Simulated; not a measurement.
# Nb3B4 (Immm): a run that goes wrong, beside a sound one

Two runs on Nb3B4: the first has a flaw, the second is sound.

Everything below comes from runs of the program. Logs are shortened: lines on timing, memory, paths and dates and some standing lists are left out, and cuts for length are marked.

**1. The structure**

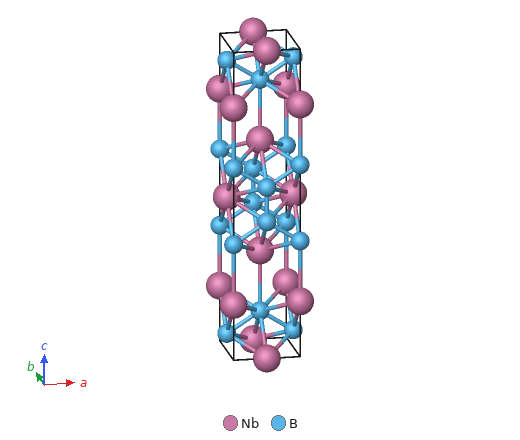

The structure, seen slightly off an axis (niobium pink, boron blue).

**2. A run with an altered input**

The input, input.yaml:

```yaml
crystal:
  lattice:
    - [-1.5685, 1.6525, 7.41]
    - [1.5685, -1.6525, 7.41]
    - [1.5685, 1.6525, -7.41]
  atoms:
    - { symbol: Nb, position: [0.0, 0.5, 0.5] }
    - { symbol: Nb, position: [0.82, 0.82, 0.0] }
    - { symbol: Nb, position: [0.18, 0.18, 0.0] }
    - { symbol: B, position: [0.624, 0.624, 0.0] }
    - { symbol: B, position: [0.376, 0.376, 0.0] }
    - { symbol: B, position: [0.556, 0.056, 0.5] }
    - { symbol: B, position: [0.444, 0.944, 0.5] }
hamiltonian:
  XC: pbesol
  pseudopotentials: { kind: paw }
kpoints:
  mp_grid: { grid: [12, 12, 12] }
scf:
  occupations: { method: fermi_dirac, width: 0.05 }
  max_iter: 100
output:
  forces: true
  stress: true
  eigenvalues: true
relax:
  f_tol: 0.01
  max_steps: 40
  cell: { stress_tol: 0.05 }
```

Potentials or basis: built-in PAW.

Started as:

```console
dft run input.yaml --threads 4 --pin off --max-ram 11264MiB --backend cpu --events-out ev --progress --plain --runs-dir out
```

Log:

```text
Error: YAML parse error: error: line 15 column 3: unknown field `XC`, expected one of xc, dispersion, noncollinear_xc, pseudopotentials, hubbard, deformation_potential_offset, integrals
  --> <input>:15:3
   |
13 |     - { symbol: B, position: [0.444, 0.944, 0.5] }
14 | hamiltonian:
15 |   XC: pbesol
   |   ^ unknown field `XC`, expected one of xc, dispersion, noncollinear_xc, pseudopotentials, hubbard, deformation_potential_offset, integrals
16 |   pseudopotentials: { kind: paw }
17 | kpoints:
   |
```

Wall time 0.02 s (4 threads of Arm Neoverse V2, shared host); peak memory 0.021 GiB.

The input was rejected before any iteration. What is wrong with the input: a misspelt key (hamiltonian.xc = XC).

**3. Relaxation of cell and atoms, PBEsol**

input.yaml, as its differences from that of step 2:

```diff
@@ -14,3 +14,3 @@
 hamiltonian:
-  XC: pbesol
+  xc: pbesol
   pseudopotentials: { kind: paw }
@@ -20,3 +20,2 @@
   occupations: { method: fermi_dirac, width: 0.05 }
-  max_iter: 100
 output:
```

Potentials or basis: built-in PAW.

Started as:

```console
dft run input.yaml --threads 4 --pin off --max-ram 11264MiB --backend cpu --events-out ev --progress --plain --runs-dir out
```

Run time: 79 s. Hardware: 4 threads of Arm Neoverse V2, shared host; peak memory 0.8 GiB.

The run converged. Its results:

```yaml
Free_energy: -14102.9733 eV
Relaxed_volume: 10.29 Å³/atom
Relaxed_cell: a = 7.372 Å, b = 7.372 Å, c = 7.372 Å, α = 155.48°, β = 154.30°, γ = 35.82°
Space_group_after_relaxing_to_0.05_Å: Immm (No. 71)
Energy_gained_by_relaxing: 104.5 meV/atom
Ionic_steps: 9
Pressure_after_relaxing: 0.0 GPa
Band_gap_on_the_k_mesh: none (metal or under the smearing width)
```

The path:
```
step  energy change (eV)  largest force (eV/Å)  volume (Å³)
   1              0.0000                2.6901        76.83
   2             -0.6370                1.3646        71.29
   3             -0.7073                0.5022        71.58
   4             -0.7320                0.1461        72.17
   5             -0.7343                0.0136        72.06
   6             -0.7343                0.0020        72.05
   7             -0.7315                0.0018        72.05
   8             -0.7316                0.0002        72.04
   9             -0.7315                0.0002        72.04
```

Final structure:
```yaml
crystal:
  lattice:
    - [-1.56577, 1.63969, 7.01521]
    - [1.56577, -1.63969, 7.01521]
    - [1.56577, 1.63969, -7.01521]
  atoms:
    - { symbol: Nb, position: [0.00000, 0.50000, 0.50000] }
    - { symbol: Nb, position: [0.81486, 0.81486, 0.00000] }
    - { symbol: Nb, position: [0.18514, 0.18514, 0.00000] }
    - { symbol: B, position: [0.63253, 0.63253, 0.00000] }
    - { symbol: B, position: [0.36747, 0.36747, 0.00000] }
    - { symbol: B, position: [0.56432, 0.06432, 0.50000] }
    - { symbol: B, position: [0.43568, 0.93568, 0.50000] }
```

Levels at points of the mesh, in eV from the Fermi level:
```csv
k point,band 22,band 23,band 24,band 25,band 26,band 27,band 28,band 29
"(0.00, 0.00, 0.00)",-3.26,-2.87,-2.30,0.30,0.60,0.84,1.35,2.10
"(0.00, 0.00, -0.50)",-3.52,-3.39,-1.52,-1.34,2.57,2.87,3.06,3.46
"(0.00, -0.50, 0.00)",-3.12,-2.84,-2.44,-0.87,-0.53,0.11,0.97,1.55
"(0.00, -0.50, -0.50)",-2.47,-1.98,-1.47,-1.32,-0.24,-0.13,0.82,1.60
"(-0.50, -0.50, -0.50)",-3.48,-3.36,-1.58,0.63,0.91,0.91,1.01,1.11
```

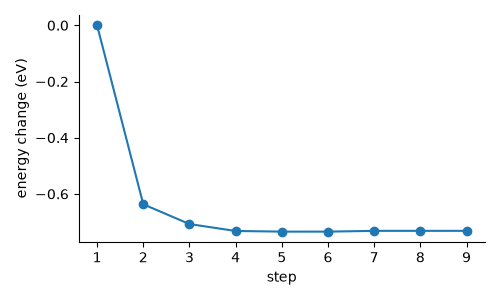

Energy along the run.

Caveat: the plane-wave basis is chosen anew once the cell has moved, so the energies of steps on either side of that aren't comparable; the PAW data sets come from PBE, with cores solved anew for the run's functional, which leaves a small shift of forces and pressure.
